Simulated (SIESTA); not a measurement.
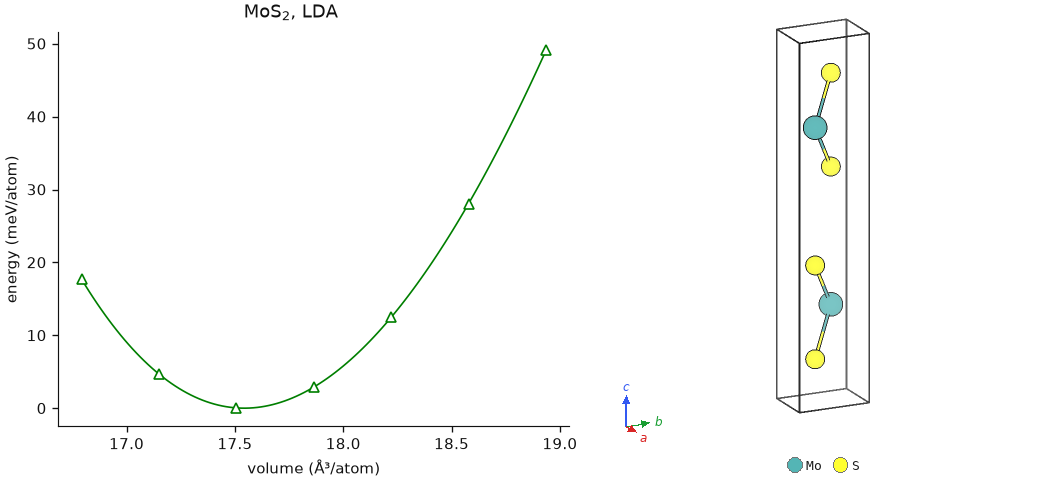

The plot gives the computed energy against volume for MoS₂, space group P6_3/mmc (No. 194). The conventional cell is drawn beside the plot.

Starting cell:
```yaml
crystal:
  lattice:
    - [3.16900, 0.00000, 0.00000]
    - [-1.58450, 2.74443, 0.00000]
    - [0.00000, 0.00000, 12.32400]
  atoms:
    - { symbol: Mo, position: [0.66667, 0.33333, 0.75000] }
    - { symbol: Mo, position: [0.33333, 0.66667, 0.25000] }
    - { symbol: S, position: [0.66667, 0.33333, 0.37700] }
    - { symbol: S, position: [0.33333, 0.66667, 0.87700] }
    - { symbol: S, position: [0.66667, 0.33333, 0.12300] }
    - { symbol: S, position: [0.33333, 0.66667, 0.62300] }
```

Computed with SIESTA 5.4.2: DFT in numerical atomic orbitals with pseudopotentials, no spin polarisation; energies at scaled volumes of the given cell, shape and fractions fixed, counted from the fit's minimum, third-order Birch-Murnaghan fit. Level: LDA.

```
         setting                                                                     value
          k mesh                                                                     8×8×2
     occupations                                                               Fermi–Dirac
  smearing width                                                                   0.05 eV
      potentials  PseudoDojo 0.4 standard, converted to PSML, two zetas on semicore shells
program settings                                             basis DZP, mesh cutoff 800 Ry
```

This calculation gives: equilibrium volume 17.54 Å³/atom and bulk modulus 163 GPa.

Now the level changes from LDA to PBEsol. How do these quantities change?

The equilibrium volume rises from 17.54 to 17.84 Å³/atom (+1.7 %) and the bulk modulus falls from 163 to 155 GPa (−4.9 %).

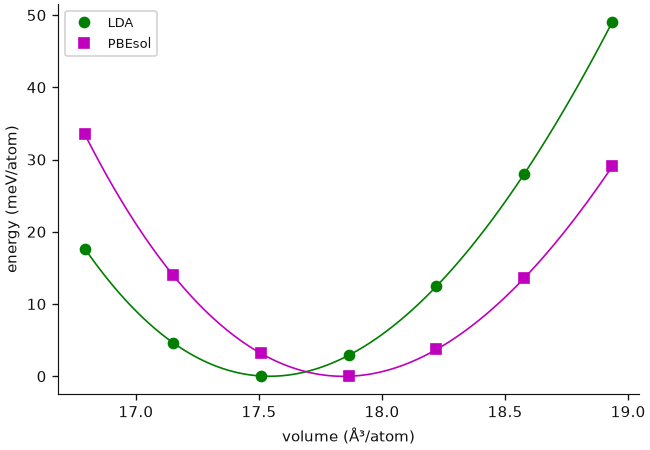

The two results together.

For both, limits of the calculation: mulliken charges of long orbitals; the atomic fractions, and in a volume scan the shape, are frozen while scaling, which makes layered, chain and framework solids too stiff.

V0 and the bulk modulus come from third-order Birch–Murnaghan fits.

Wall time of the runs with 6 atoms in the input: PBEsol single point (7 runs), 90 s to 1.7 min each; LDA single point (7 runs), 1.7 to 1.9 min each; PBEsol equation of state, 12 min; LDA equation of state, 13 min. They ran on one thread of AMD EPYC 7R43 (Zen 3) or Arm Neoverse V2. This isn't a like-for-like benchmark. The hosts were shared, so the times are rough.
